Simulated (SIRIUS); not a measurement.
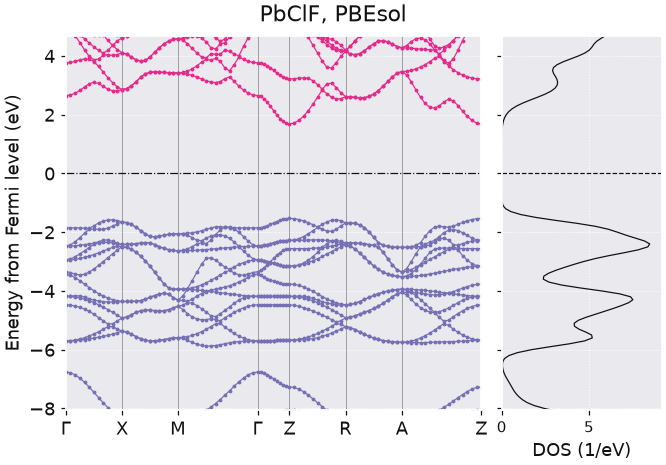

Band structure and density of states. Energies are counted from the Fermi level. The path runs straight from each named point to the next. The DOS curve is built from the levels of the k mesh with Gaussians 0.55 eV wide, which also blur the band edges; ripples of that width can come from the mesh.

> Which Bravais lattice do the labels of the path belong to?

A primitive tetragonal lattice: the path Γ–X–M–Γ–Z–R–A–Z runs through the special points of its Brillouin zone.

System: PbClF, space group P4/nmm (No. 129), 6 atoms in the cell.

```xyz
6
Lattice="4.1060 0.0000 0.0000 0.0000 4.1060 0.0000 0.0000 0.0000 7.2300" Properties=species:S:1:pos:R:3 pbc="T T T"
Pb    2.0530    0.0000    5.7840
Pb    0.0000    2.0530    1.4460
Cl    2.0530    0.0000    2.5305
Cl    0.0000    2.0530    4.6995
F     2.0530    2.0530    0.0000
F     0.0000    0.0000    0.0000
```

Computed with SIRIUS: PBEsol, all-electron FP-LAPW, no spin polarisation, no spin-orbit coupling, 7×7×4 k mesh, Fermi-Dirac smearing of 0.05 eV.

> Read off the fundamental gap and say whether it is direct.

The material is gapped. The gap along this path is 3.22 eV and direct: both edges lie at Z.

> How many bands meet at the valence-band top?

The top valence level at Z is a single band, not degenerate (spin aside).

Spin-orbit coupling is left out, which matters for Pb.

Timing: the PBEsol band structure behind this (6 atoms in its input) took 32 min (wall time) on 2 threads of Arm Neoverse V1. The host was shared, so the time is rough.
